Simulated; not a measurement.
Input of the run:

```yaml
crystal:
  lattice:
    - [2.34185, -1.7113, 0.0]
    - [2.34185, 1.7113, 0.0]
    - [-0.8500274268, 0.0, 5.0578693947]
  atoms:
    - { symbol: Cu, position: [0.5, 0.0, 0.5] }
    - { symbol: Cu, position: [0.0, 0.5, 0.0] }
    - { symbol: O, position: [0.4184, 0.5816, 0.75] }
    - { symbol: O, position: [0.5816, 0.4184, 0.25] }
hamiltonian:
  xc: pbe
  pseudopotentials: { kind: nc }
kpoints:
  mp_grid: { grid: [10, 10, 5] }
  band_path:
    path:
      - [[0.0, 0.0, 0.0], [-0.5, -0.5, 0.0], [-0.5247847702, -0.5247847702, 0.3275098836], [-0.5, -0.5, 0.5], [-0.6335075857, -0.3664924143, 0.5]]
      - [[-0.3664924143, 0.3664924143, 0.5], [0.0, 0.0, 0.5], [-0.4752152298, -0.4752152298, 0.6724901164]]
      - [[-0.5, -0.5, 0.0], [-0.612731633, -0.387268367, 0.0]]
      - [[-0.387268367, 0.387268367, 0.0], [0.0, 0.0, 0.0], [-0.5, 0.0, 0.0]]
      - [[-0.5, 0.0, 0.5], [0.0, 0.0, 0.0]]
    npoints: 14
scf:
  occupations: { method: fermi_dirac, width: 0.05 }
  n_extra_bands: 10
output:
  forces: true
  stress: true
  eigenvalues: true
  fatbands: false
```

System: CuO, space group C2/c (No. 15), 4 atoms in the primitive cell.

Level of theory: PBE, NC, no spin polarisation, no spin-orbit coupling, 10×10×5 k mesh, 1252 eV cutoff, Fermi-Dirac smearing of 0.05 eV.

What does the calculation give for the electronic structure? The path is Γ–Y–F–L–I|I1–Z–F1|Y–X1|X–Γ–N|M–Γ.

A metal: 2 bands cross the Fermi level along this path. Bands cross the Fermi level on Γ–Y, F–L, I1–Z, Z–F1, X–Γ, Γ–N and M–Γ, and not on Y–F, L–I and Y–X1. At F the nearest levels lie 0.64 eV below and 0.18 eV above the Fermi level.

The run has no spin polarisation, though such a crystal can be magnetic. Semilocal functionals often make such compounds metallic where correlation or magnetic order opens a gap, which also shifts bond lengths. The cell is at 6 GPa in this functional. In reduced coordinates of the cell that was run, Y is (−0.5, −0.5, 0), F is (−0.525, −0.525, 0.328), L is (−0.5, −0.5, 0.5), I is (−0.634, −0.366, 0.5), I1 is (−0.366, 0.366, 0.5), Z is (0, 0, 0.5), F1 is (−0.475, −0.475, 0.672), X1 is (−0.613, −0.387, 0), X is (−0.387, 0.387, 0), N is (−0.5, 0, 0) and M is (−0.5, 0, 0.5).

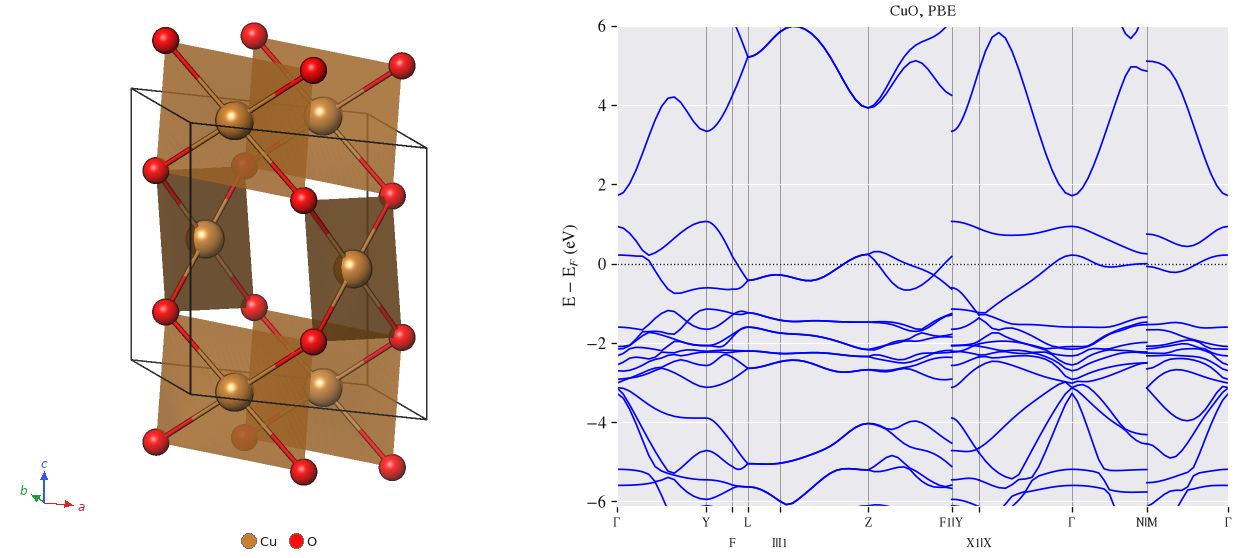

Band structure, beside the structure. Energies are counted from the Fermi level.

Time and hardware: the PBE band structure behind this (4 atoms in its input) took 8.9 s of wall time on 2 threads of AMD EPYC 9R45 (Zen 5), with a peak memory of 0.8 GiB. Command: `dft run input.yaml --threads 2 --pin off --max-ram 5120MiB --backend cpu --events-out ev --progress --plain --runs-dir out`. The host was shared, so the time is rough. The program was a development build.
